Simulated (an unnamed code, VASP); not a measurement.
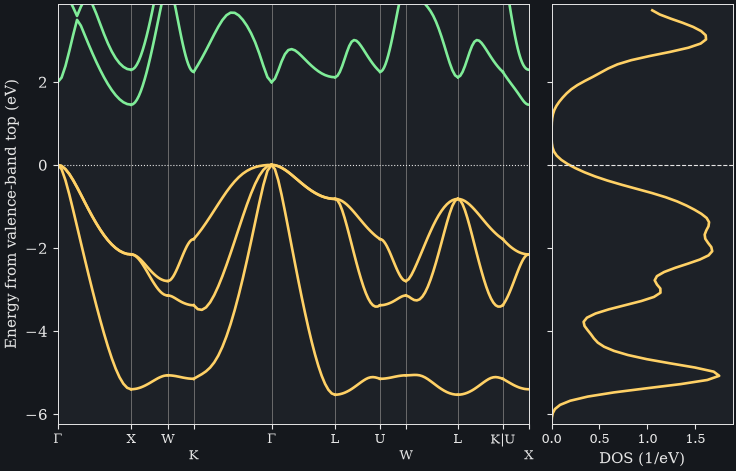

Band structure and density of states. Energies are counted from the top of the valence band. The DOS curve is built from the levels of the k mesh with Gaussians 0.55 eV wide, which also blur the band edges; ripples of that width can come from the mesh.

Which system does the plot belong to?
A. wurtzite GaP, space group P6_3mc (No. 186), 4 atoms in the cell (a = 3.842 Å, c = 6.333 Å (hexagonal axes)); PBEsol+SOC
B. CoO, space group P3m1, 4 atoms in the cell (a = 3.198 Å, c = 5.229 Å (hexagonal axes)); PBEsol
C. CsCl-type GdRh, space group Pm-3m, 2 atoms in the cell (cubic a = 3.435 Å); PBEsol
D. zincblende AlAs, space group F-43m, 2 atoms in the primitive cell (cubic a = 5.677 Å); PBE

D. The material is gapped. The gap along this path is 1.45 eV and indirect, from the valence-band top at Γ to the conduction-band bottom at X; the smallest direct gap is 1.99 eV, at Γ. Three bands meet at the valence-band top at Γ: it is triply degenerate (spin aside). The direct gaps are 1.99 eV at Γ, 2.93 eV at L and 4.03 eV at K. A face-centred cubic lattice: the path Γ–X–W–K–Γ–L–U–W–L–K|U–X runs through the special points of its Brillouin zone.

VASP 6.6.1; PBE, VASP PAW PBE potentials, release 64 (Al, As), no spin polarisation, no spin-orbit coupling, 10×10×10 k mesh, 600 eV cutoff.

Spin-orbit coupling is left out, which matters for As. LDA, GGA and most meta-GGA functionals understate gaps. The cell was derived from a database entry in an earlier step, so it needn't be the measured one.

Wall times: PBEsol band structure in the unnamed code (2 runs, 2 to 4 atoms), 17 to 26 s each on 2 to 4 threads; PBEsol band structure with spin-orbit coupling in the unnamed code (4 atoms), 1.9 min on 2 threads. They ran on various AMD EPYC, Arm Neoverse and Intel Xeon processors. The hosts were shared, and one program was a development build of the unnamed code.
